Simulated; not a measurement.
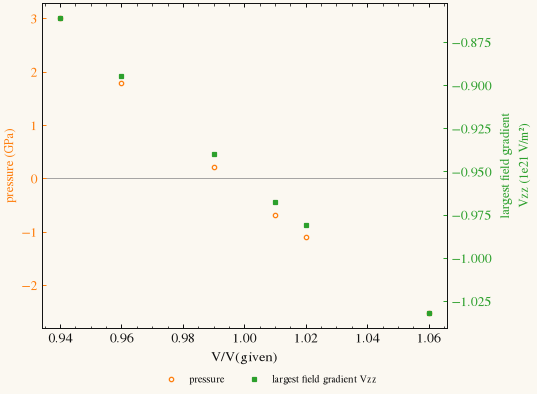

The figure shows the pressure and largest field gradient Vzz against V/V(given) for CdTe, space group Cmcm (No. 63).

Cell as given: a = 4.356 Å, b = 4.356 Å, c = 6.091 Å, α = 90.00°, β = 90.00°, γ = 90.55°; 4 atoms.

Method: periodic Kohn-Sham DFT of a crystal at fixed atoms, scaled to the stated factor times the given cell; pressure positive in compression. Level: PBE.

```json
{"setting": "method", "value": "all-electron PAW"}
{"setting": "relativity", "value": "scalar"}
{"setting": "k mesh", "value": "9×9×6"}
{"setting": "occupations", "value": "Fermi–Dirac"}
{"setting": "smearing width", "value": "0.05 eV"}
{"setting": "nucleus", "value": "Gaussian"}
```

V(given) is 28.89 Å³/atom.

The points at V/V(given) 0.98, 1.00 and 1.04 are left out of the plot. What values does the calculation give there?

```json
{"V/V(given)": "0.98", "pressure (GPa)": "0.706", "largest field gradient Vzz (1e21 V/m²)": "-0.925"}
{"V/V(given)": "1.00", "pressure (GPa)": "-0.255", "largest field gradient Vzz (1e21 V/m²)": "-0.954"}
{"V/V(given)": "1.04", "pressure (GPa)": "-1.861", "largest field gradient Vzz (1e21 V/m²)": "-1.007"}
```

Limits of the calculation: field gradient without spin-orbit coupling on heavy atoms; no gap: field gradients move with the k mesh; no spin-orbit coupling on heavy atoms; the atomic fractions, and in a volume scan the shape, are frozen while scaling, which makes layered, chain and framework solids too stiff.

Cost: 9 timed runs behind this (inputs of 4 atoms) needed 13 to 42 s of wall time each (median 15 s), on one thread of Arm Neoverse V1 or Intel Xeon 6975P-C (Granite Rapids). Launch command: `dft run input.yaml --threads 1 --pin off --max-ram 4096MiB --backend cpu --events-out ev --progress --plain --runs-dir out`. The hosts were shared, and the program was a development build.
